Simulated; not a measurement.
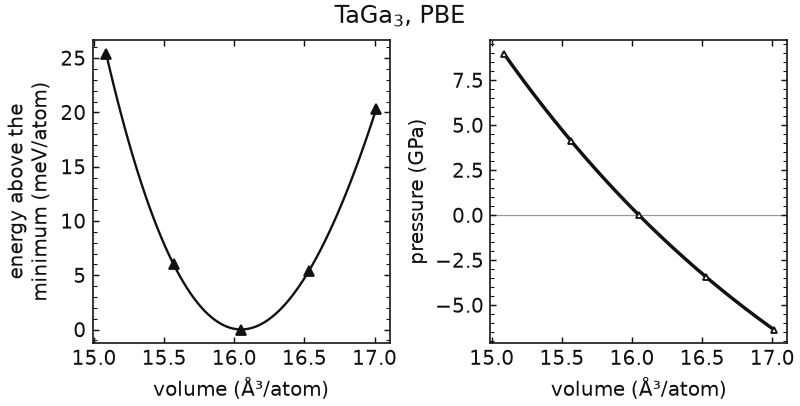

The figure shows the energy above the minimum and pressure against volume for TaGa₃, space group I4/mmm (No. 139).

Cell as given: a = 5.148 Å, b = 5.148 Å, c = 5.148 Å, α = 136.33°, β = 136.33°, γ = 63.47°; 4 atoms.

Computed with an electronic-structure code: third-order Birch-Murnaghan fit to density functional energies at scaled volumes of the given relaxed cell, shape and atoms relaxed at each volume; energies count from the fitted minimum; plane waves with PAW datasets, Γ-centred k mesh. Level: PBE, no spin polarisation.

wave cutoff 420 eV; k mesh 16×16×16; occupations Gaussian; smearing width 0.1 eV.

Give the values behind the plot as a table.

| volume (Å³/atom) | energy above the minimum (meV/atom) | pressure (GPa) |
| --- | --- | --- |
| 15.086 | 25.4 | 8.98 |
| 15.567 | 6.0 | 4.11 |
| 16.048 | 0.0 | 0.01 |
| 16.530 | 5.4 | −3.45 |
| 17.011 | 20.3 | −6.36 |

Wall-clock times with 4 atoms in the input, where recorded: PBE fixed-volume relaxation (4 runs), 1.8 to 2.8 min each; PBE cell relaxation, 3.5 min. They ran on one thread of AMD EPYC 7R43 (Zen 3). Each time covers all that its run computed. The hosts were shared with other jobs. The program was a development build.
